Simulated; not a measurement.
Zr₈O₁₅ (charge +1): field-gradient calculation (part 2 of 2)

Zr₈O₁₅ (defect cell, 23 atoms in the cell, total charge +1); DFT, PBE, plane waves, PAW, spin-polarised; cutoff 30 eV, 3×3×3 k-mesh, Fermi–Dirac smearing of 0.01 eV, collinear spins. The structure derives from an entry of the Crystallography Open Database. Some settings of this run were made unusual or wrong on purpose.

Geometry of the input (Å; fractional positions):
```
-0.8478  5.2023  5.2552
4.3009  0.0000  5.2552
5.1487  5.2023  0.0000
Zr 0.9862  0.2228  0.0534
Zr 0.4863  0.7228  0.5534
Zr 0.0534  0.2376  0.4862
Zr 0.5535  0.7375  0.9862
Zr 0.5138  0.2772  0.4465
Zr 0.0138  0.7772  0.9465
Zr 0.4465  0.2625  0.0137
Zr 0.9466  0.7624  0.5137
O  0.3930  0.0861  0.3629
O  0.8931  0.5861  0.8628
O  0.8628  0.1580  0.3930
O  0.3628  0.6579  0.8930
O  0.1069  0.4138  0.1371
O  0.6069  0.9138  0.6371
O  0.6371  0.3421  0.1069
O  0.1371  0.8420  0.6069
O  0.8042  0.5421  0.5273
O  0.0273  0.1264  0.8042
O  0.5273  0.6264  0.3042
O  0.1958  0.4579  0.4727
O  0.6958  0.9579  0.9727
O  0.4727  0.3736  0.6958
O  0.9727  0.8736  0.1958
```

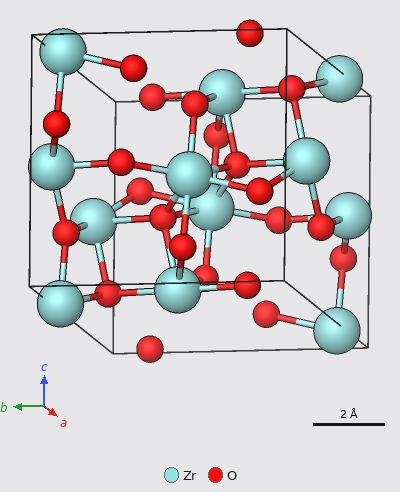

Figure 1. The input geometry (ball-and-stick view of the reduced cell, seen at an oblique angle).

**Output, continued**
```
--- Per-component energies (eV) ---
  E_band       = 782.857606
  E_kinetic    = 3236.912547
  E_local      = -212.046836  (includes V_loc(G=0)·N_el)
  E_nonlocal   = 202.466025
  E_hartree    = 145.144075
  E_xc         = -2088.361869
  E_vxc        = -2592.647188  (∫ρ·V_xc dr)
  E_paw        = -25096.848449  (= ΣΔE_a)
  E_vpaw       = -142.396318  (= ΣTr[D̂ρ^β])
  E_aug_tail   = 0.281208  (compensation charges beyond the density's cutoff)
  E_ewald      = -13452.600049
  E_smearing   = -0.001031  (= −TS)
  E_closure    = 0.000000  (closes the sum)
  E_deformation_potential = 19.934540  (in the stress; not in F)
  Σ components = -37265.054379   (vs F -37265.054379, Δ=0.00e0)
--- Forces (eV/Å), atoms counted from 1 ---
  atom   1  Zr   -35.94973201    40.46281626    64.46566349
  atom   2  Zr     5.30596597   -27.16921382    29.74499622
  atom   3  Zr   -10.80938422   -33.51087435   -27.08557362
  atom   4  Zr    64.95114036   -66.33511183    -6.71116014
  atom   5  Zr    -8.31698767    27.72162198   -28.45770045
  atom   6  Zr    -6.58804867    28.98488027   -33.69038200
  atom   7  Zr   -20.92707302     3.79260702   -45.69377664
  atom   8  Zr     7.27200109    27.84596645    29.58629568
  atom   9  O    -50.61384566    -0.37721008     4.02371048
  atom  10  O    -45.56795670     7.87640342    -0.45003693
  atom  11  O     43.38706135     5.30314349     2.11822037
  atom  12  O     46.98336193     9.84930620    -1.38683487
  atom  13  O     26.40056910    -1.80886664    -8.43304840
  atom  14  O     50.05809437    -2.48477373    -2.23334930
  atom  15  O    -47.56696769    -7.19211436     1.11228383
  atom  16  O    -46.79096825    -6.45975501    -0.20833263
  atom  17  O    -13.33158327    -6.92398907   -32.70566344
  atom  18  O     18.33716780    -3.45653499    32.30393449
  atom  19  O     10.07164110   -12.25071011    36.90168595
  atom  20  O     12.63219422     6.17653711    33.03071595
  atom  21  O     21.42020804    -8.41344230    18.34504630
  atom  22  O     -9.26475990    13.25261862   -37.22965211
  atom  23  O    -11.09182497     5.11679823   -27.34728516
  max |Σ_I F_I| component: 2.73e-4 eV/Å
--- Stress (GPa, compression-positive) ---
    -1303.249619      83.376695     131.532567
       83.376695   -1289.181620     -56.540805
      131.532567     -56.540805   -1290.197375
  P = ⅓ Tr σ = -1294.2095 GPa (-12942.095 kbar)
--- PAW observables at the nuclei: V_zz in 10²¹ V/m², potentials from the cell's mean, atoms counted from 1 ---
  atom   1  Zr V_zz =    -8.502082   η = 0.8343   by run symmetry: allowed   C_q = +36.1820 MHz
            electrostatic potential = -5825.724210 V   contact ρ = none   contact ρ_s (e/Å³): all electrons none: solve_failed, valence +0.000006
  atom   2  Zr V_zz =    +4.412127   η = 0.9010   by run symmetry: allowed   C_q = -18.7765 MHz
            electrostatic potential = -5820.635604 V   contact ρ = none   contact ρ_s (e/Å³): all electrons none: solve_failed, valence +0.000000
  atom   3  Zr V_zz =    +4.854316   η = 0.6163   by run symmetry: allowed   C_q = -20.6583 MHz
            electrostatic potential = -5820.967115 V   contact ρ = none   contact ρ_s (e/Å³): all electrons none: solve_failed, valence -0.000000
  atom   4  Zr V_zz =    -8.957312   η = 0.4534   by run symmetry: allowed   C_q = +38.1193 MHz
            electrostatic potential = -5825.521192 V   contact ρ = none   contact ρ_s (e/Å³): all electrons none: solve_failed, valence +0.000004
  atom   5  Zr V_zz =    +4.068390   η = 0.6223   by run symmetry: allowed   C_q = -17.3137 MHz
            electrostatic potential = -5820.739772 V   contact ρ = none   contact ρ_s (e/Å³): all electrons none: solve_failed, valence +0.000002
  atom   6  Zr V_zz =    +4.660119   η = 0.6708   by run symmetry: allowed   C_q = -19.8319 MHz
            electrostatic potential = -5820.986166 V   contact ρ = none   contact ρ_s (e/Å³): all electrons none: solve_failed, valence +0.000000
  atom   7  Zr V_zz =    -4.459351   η = 0.6440   by run symmetry: allowed   C_q = +18.9775 MHz
            electrostatic potential = -5825.915801 V   contact ρ = none   contact ρ_s (e/Å³): all electrons none: solve_failed, valence +0.000001
  atom   8  Zr V_zz =    +4.085093   η = 0.7871   by run symmetry: allowed   C_q = -17.3848 MHz
            electrostatic potential = -5820.782701 V   contact ρ = none   contact ρ_s (e/Å³): all electrons none: solve_failed, valence +0.000001
  atom   9  O  V_zz =    +1.201936   η = 0.7314   by run symmetry: allowed   C_q = -0.7434 MHz
            electrostatic potential = -537.168457 V   contact ρ = none   contact ρ_s (e/Å³): all electrons none: solve_failed, valence +0.000000
  atom  10  O  V_zz =    +1.207598   η = 0.5913   by run symmetry: allowed   C_q = -0.7469 MHz
            electrostatic potential = -537.157958 V   contact ρ = none   contact ρ_s (e/Å³): all electrons none: solve_failed, valence +0.000000
  atom  11  O  V_zz =    +1.210431   η = 0.4833   by run symmetry: allowed   C_q = -0.7487 MHz
            electrostatic potential = -537.079160 V   contact ρ = none   contact ρ_s (e/Å³): all electrons none: solve_failed, valence +0.000000
  atom  12  O  V_zz =    +1.152189   η = 0.7440   by run symmetry: allowed   C_q = -0.7127 MHz
            electrostatic potential = -536.961825 V   contact ρ = none   contact ρ_s (e/Å³): all electrons none: solve_failed, valence +0.000001
  atom  13  O  V_zz =    +1.350717   η = 0.8304   by run symmetry: allowed   C_q = -0.8354 MHz
            electrostatic potential = -539.298771 V   contact ρ = none   contact ρ_s (e/Å³): all electrons none: solve_failed, valence +0.000000
  atom  14  O  V_zz =    +1.209716   η = 0.7571   by run symmetry: allowed   C_q = -0.7482 MHz
            electrostatic potential = -536.842579 V   contact ρ = none   contact ρ_s (e/Å³): all electrons none: solve_failed, valence +0.000000
  atom  15  O  V_zz =    +1.164508   η = 0.7211   by run symmetry: allowed   C_q = -0.7203 MHz
            electrostatic potential = -537.160204 V   contact ρ = none   contact ρ_s (e/Å³): all electrons none: solve_failed, valence +0.000000
  atom  16  O  V_zz =    +1.226836   η = 0.6537   by run symmetry: allowed   C_q = -0.7588 MHz
            electrostatic potential = -536.360484 V   contact ρ = none   contact ρ_s (e/Å³): all electrons none: solve_failed, valence +0.000000
  atom  17  O  V_zz =    -3.689114   η = 0.8742   by run symmetry: allowed   C_q = +2.2818 MHz
            electrostatic potential = -537.690599 V   contact ρ = none   contact ρ_s (e/Å³): all electrons none: solve_failed, valence +0.000000
  atom  18  O  V_zz =    -3.573193   η = 0.8453   by run symmetry: allowed   C_q = +2.2101 MHz
            electrostatic potential = -537.844498 V   contact ρ = none   contact ρ_s (e/Å³): all electrons none: solve_failed, valence +0.000000
  atom  19  O  V_zz =    -3.541466   η = 0.8900   by run symmetry: allowed   C_q = +2.1905 MHz
            electrostatic potential = -538.185541 V   contact ρ = none   contact ρ_s (e/Å³): all electrons none: solve_failed, valence +0.000000
  atom  20  O  V_zz =    -3.699881   η = 0.8739   by run symmetry: allowed   C_q = +2.2885 MHz
            electrostatic potential = -537.627217 V   contact ρ = none   contact ρ_s (e/Å³): all electrons none: solve_failed, valence +0.000000
  atom  21  O  V_zz =    -3.372168   η = 0.8744   by run symmetry: allowed   C_q = +2.0858 MHz
            electrostatic potential = -540.025176 V   contact ρ = none   contact ρ_s (e/Å³): all electrons none: solve_failed, valence +0.000001
  atom  22  O  V_zz =    -3.534213   η = 0.8758   by run symmetry: allowed   C_q = +2.1860 MHz
            electrostatic potential = -538.271056 V   contact ρ = none   contact ρ_s (e/Å³): all electrons none: solve_failed, valence +0.000000
  atom  23  O  V_zz =    -3.619766   η = 0.9445   by run symmetry: allowed   C_q = +2.2389 MHz
            electrostatic potential = -538.185614 V   contact ρ = none   contact ρ_s (e/Å³): all electrons none: solve_failed, valence +0.000000
--- Band table (eV; the first three rows and the last of 28) ---
  k-point 0 ↑: bands = ["-57.7318", "-55.2064", "-54.6263", "-53.3387", "-51.0041", "-50.8904", "-48.6549", "-46.3922", "-18.6909", "-18.3822", "-17.6612", "-17.1635", "-16.8547", "-16.4270", "-16.0914", "-15.8255", "-15.2429", "-14.8901", "-14.3730", "-14.1807", "-13.7312", "-13.0110", "-12.7393", "-12.0950", "-11.6614", "-11.1465", "-10.3110", "-9.3116", "-8.8550", "-8.7699", "-8.2194", "-6.9498", "-6.6044", "-6.5068", "-6.0274", "-5.5732", "-5.1699", "-3.4152", "-2.4615", "-0.6275", "0.2184", "1.4779", "1.7911", "5.1098", "5.4868", "6.2718", "8.7116", "10.3674", "11.3353", "11.8385", "12.1857", "12.8669", "13.0082", "13.8023", "15.0802", "15.5180", "16.3613", "16.4919", "17.3420", "18.3580", "18.9517", "19.9586", "20.8885", "20.9851", "21.9234", "22.2360", "22.3452", "22.7233", "22.9616", "23.0758", "23.8568", "24.0356", "24.9952", "25.0947", "25.9505", "26.1245", "26.5531", "27.0514", "27.7866", "28.3367", "28.5916", "28.9412", "29.6253", "30.6654", "31.0396", "31.5105", "32.2649", "32.9039", "33.6467", "34.0887", "34.5395", "35.2269", "35.7619", "36.7479", "37.0210", "38.3932", "38.4075", "39.0383", "39.6410"]
  k-point 1 ↑: bands = ["-57.9393", "-53.8280", "-52.7031", "-49.9634", "-49.5167", "-48.5470", "-46.2270", "-44.6355", "-18.5826", "-17.8029", "-16.9650", "-16.2645", "-16.1059", "-15.7592", "-15.3530", "-14.8844", "-14.7661", "-14.4053", "-13.9270", "-13.3433", "-12.7229", "-12.0896", "-11.7503", "-11.1836", "-10.6106", "-9.4185", "-8.8055", "-8.7041", "-7.0694", "-6.6235", "-6.2208", "-5.4002", "-5.0323", "-4.3858", "-3.4599", "-3.2181", "-2.1752", "-1.6699", "-0.0546", "0.8235", "2.4275", "3.9492", "4.2043", "4.8214", "5.8028", "7.4451", "9.2978", "11.6088", "12.2256", "12.9128", "13.4886", "14.4298", "15.2729", "16.6612", "17.5855", "17.8424", "18.2152", "18.9957", "19.3185", "19.7182", "20.3434", "20.5457", "21.0955", "21.8307", "22.4912", "23.2059", "23.7060", "24.4030", "25.0239", "25.3368", "26.1796", "26.4093", "26.5805", "27.5370", "28.0241", "28.6172", "29.1925", "29.8032", "30.6897", "31.3505", "31.7928", "32.6177", "33.4642", "34.1159", "34.3462", "35.2146", "35.8637", "36.2625", "36.7884", "38.0894", "38.6810", "39.0799", "39.6579", "40.1257", "40.9407", "41.1288", "42.1975", "42.7866", "43.8887"]
  k-point 2 ↑: bands = ["-57.6039", "-54.9884", "-52.4119", "-52.2632", "-51.4312", "-48.8020", "-47.9110", "-46.8991", "-18.3038", "-17.4096", "-16.8916", "-16.6023", "-15.9774", "-15.8819", "-15.4665", "-15.3143", "-15.0307", "-14.8051", "-14.4372", "-14.2157", "-13.7450", "-13.0711", "-12.2403", "-11.5541", "-10.9857", "-10.4485", "-9.2511", "-9.2016", "-8.3511", "-7.1964", "-6.5889", "-6.1460", "-5.8262", "-5.4483", "-4.8489", "-4.1523", "-2.9348", "-2.1249", "-1.6765", "-0.0790", "0.2364", "1.6900", "1.9072", "2.5770", "3.7656", "5.4945", "7.8824", "10.3206", "10.7791", "12.1890", "12.9963", "14.0375", "14.2282", "14.9180", "15.5054", "16.3716", "17.1427", "18.0422", "18.5234", "18.9579", "19.3054", "20.2745", "20.3659", "21.0754", "21.8391", "22.5941", "22.8936", "23.7446", "23.8880", "24.3327", "24.7053", "25.0442", "25.1545", "25.8551", "26.2496", "26.5125", "26.9615", "27.6630", "28.3471", "29.4840", "29.5467", "30.3105", "30.7082", "31.6764", "32.1107", "32.9043", "34.1018", "34.7150", "35.4032", "35.6999", "36.3625", "37.1577", "38.3523", "38.6652", "38.8594", "39.3522", "40.0387", "40.8121", "41.0392"]
  k-point 13 ↓: bands = ["-56.4228", "-54.4947", "-53.4460", "-52.1947", "-50.6856", "-49.3151", "-48.1940", "-45.2989", "-18.0308", "-17.0128", "-16.7571", "-16.5774", "-16.4160", "-16.0729", "-15.4101", "-15.2160", "-14.8999", "-14.5783", "-14.0557", "-13.8494", "-13.4697", "-13.0984", "-12.5382", "-10.8241", "-10.5342", "-10.1709", "-9.5004", "-8.6367", "-8.4403", "-7.6008", "-6.8259", "-6.0205", "-5.4780", "-5.2867", "-4.4568", "-3.8964", "-3.1931", "-1.8337", "-1.5752", "-0.2458", "0.5469", "0.9616", "2.0378", "2.6462", "3.9092", "6.1902", "8.6031", "10.7479", "11.4305", "12.4927", "13.4661", "13.6786", "14.3945", "15.1960", "15.8572", "16.0896", "16.7438", "17.3796", "18.0835", "19.0227", "19.4648", "19.8871", "20.6666", "20.8826", "21.0714", "21.9960", "22.5544", "23.0472", "23.2796", "23.6711", "24.4231", "25.2974", "25.5945", "26.0056", "26.7389", "27.3541", "27.8790", "28.9795", "29.2272", "30.0645", "30.6817", "31.6286", "32.0354", "32.4518", "32.9972", "33.2019", "33.8722", "35.0348", "35.1155", "35.6808", "36.2232", "37.0285", "38.0767", "38.7304", "39.0246", "39.4271", "40.6389", "41.3540", "41.8607"]
--- Löwdin populations: 23 sites ---
  site symbol       q [e]    m [muB]
     0     Zr     13.5141     0.0000
     1     Zr     13.6751     0.0000
     2     Zr     13.6596     0.0000
     3     Zr     13.4566     0.0000
     4     Zr     13.6584     0.0000
     5     Zr     13.6623     0.0000
     6     Zr     13.7311     0.0000
     7     Zr     13.6734     0.0000
     8      O      5.0403     0.0000
     9      O      5.0588     0.0000
    10      O      5.0600     0.0000
    11      O      5.0517     0.0000
    12      O      5.0354    -0.0000
    13      O      5.0552     0.0000
    14      O      5.1029     0.0000
    15      O      5.0812     0.0000
    16      O      5.1194     0.0000
    17      O      5.0534     0.0000
    18      O      5.0782     0.0000
    19      O      5.0991     0.0000
    20      O      5.0062     0.0000
    21      O      5.0303     0.0000
    22      O      5.0971     0.0000
  spilling = -0.000000 (of n_electrons = 185.000000)
```

**File populations.tsv**
```
# site	symbol	l	j	q_up	q_dn
# orbitals = lowdin
# n_electrons = 185.000000
# spilling = -0.000000
0	Zr	0_4S	-	0.949334	0.949334
0	Zr	0_5S	-	0.406668	0.406667
0	Zr	1_4P	-	2.373395	2.373395
0	Zr	2_4D	-	3.027676	3.027674
1	Zr	0_4S	-	0.936586	0.936586
1	Zr	0_5S	-	0.440076	0.440076
1	Zr	1_4P	-	2.249112	2.249112
1	Zr	2_4D	-	3.211795	3.211795
2	Zr	0_4S	-	0.936043	0.936043
2	Zr	0_5S	-	0.410886	0.410886
2	Zr	1_4P	-	2.253389	2.253389
2	Zr	2_4D	-	3.229498	3.229498
3	Zr	0_4S	-	0.947865	0.947865
3	Zr	0_5S	-	0.422468	0.422467
3	Zr	1_4P	-	2.369456	2.369456
3	Zr	2_4D	-	2.988495	2.988494
4	Zr	0_4S	-	0.937296	0.937296
4	Zr	0_5S	-	0.431456	0.431455
4	Zr	1_4P	-	2.253958	2.253958
4	Zr	2_4D	-	3.206508	3.206508
5	Zr	0_4S	-	0.936711	0.936711
5	Zr	0_5S	-	0.430686	0.430686
5	Zr	1_4P	-	2.253964	2.253964
5	Zr	2_4D	-	3.209778	3.209778
6	Zr	0_4S	-	0.941509	0.941509
6	Zr	0_5S	-	0.411597	0.411597
6	Zr	1_4P	-	2.324695	2.324695
6	Zr	2_4D	-	3.187770	3.187770
7	Zr	0_4S	-	0.936694	0.936694
7	Zr	0_5S	-	0.428638	0.428638
7	Zr	1_4P	-	2.253093	2.253092
7	Zr	2_4D	-	3.218299	3.218299
8	O	0_2S	-	0.762065	0.762065
8	O	1_2P	-	1.758100	1.758100
9	O	0_2S	-	0.759222	0.759222
9	O	1_2P	-	1.770178	1.770178
10	O	0_2S	-	0.756879	0.756879
10	O	1_2P	-	1.773118	1.773118
11	O	0_2S	-	0.769564	0.769564
11	O	1_2P	-	1.756301	1.756301
12	O	0_2S	-	0.758999	0.758999
12	O	1_2P	-	1.758710	1.758710
13	O	0_2S	-	0.761945	0.761945
13	O	1_2P	-	1.765671	1.765671
14	O	0_2S	-	0.769846	0.769846
14	O	1_2P	-	1.781588	1.781588
15	O	0_2S	-	0.762810	0.762810
15	O	1_2P	-	1.777772	1.777772
16	O	0_2S	-	0.737523	0.737523
16	O	1_2P	-	1.822191	1.822191
17	O	0_2S	-	0.739346	0.739346
17	O	1_2P	-	1.787338	1.787338
18	O	0_2S	-	0.736371	0.736371
18	O	1_2P	-	1.802748	1.802747
19	O	0_2S	-	0.738838	0.738838
19	O	1_2P	-	1.810718	1.810718
20	O	0_2S	-	0.738768	0.738767
20	O	1_2P	-	1.764309	1.764309
21	O	0_2S	-	0.737447	0.737447
21	O	1_2P	-	1.777710	1.777710
22	O	0_2S	-	0.739932	0.739932
22	O	1_2P	-	1.808606	1.808606
```

**Outcome**

| quantity | value |
| --- | --- |
| outcome | converged |
| electrons treated | 185 |
| free energy | −37265.0544 eV |
| Fermi energy | 38.342 eV |
| net moment of the cell | 0.00 μB |
| integrated absolute moment | 0.00 μB |
| pressure | −1294.21 GPa |
| field gradient V_zz (10²¹ V/m²) | Zr −8.50, Zr 4.41, Zr 4.85, Zr −8.96, Zr 4.07, Zr 4.66, Zr −4.46, Zr 4.09 (the first 8 of 23 sites) |
| largest force (length of the vector) | 93.081 eV/Å |
| wall time | 29 s |
| peak memory | 0.5 GiB |

The input was spoiled on purpose: a cutoff far too low (`basis.ecutwfc`). The plane-wave basis is far from complete, so energies, forces and above all the stress are wrong. The program still converged; that alone doesn't make its numbers results for the intended system. The program warns: the cutoff is below the recommended one; the field gradients leave out spin–orbit coupling; starting moments were lost or changed.
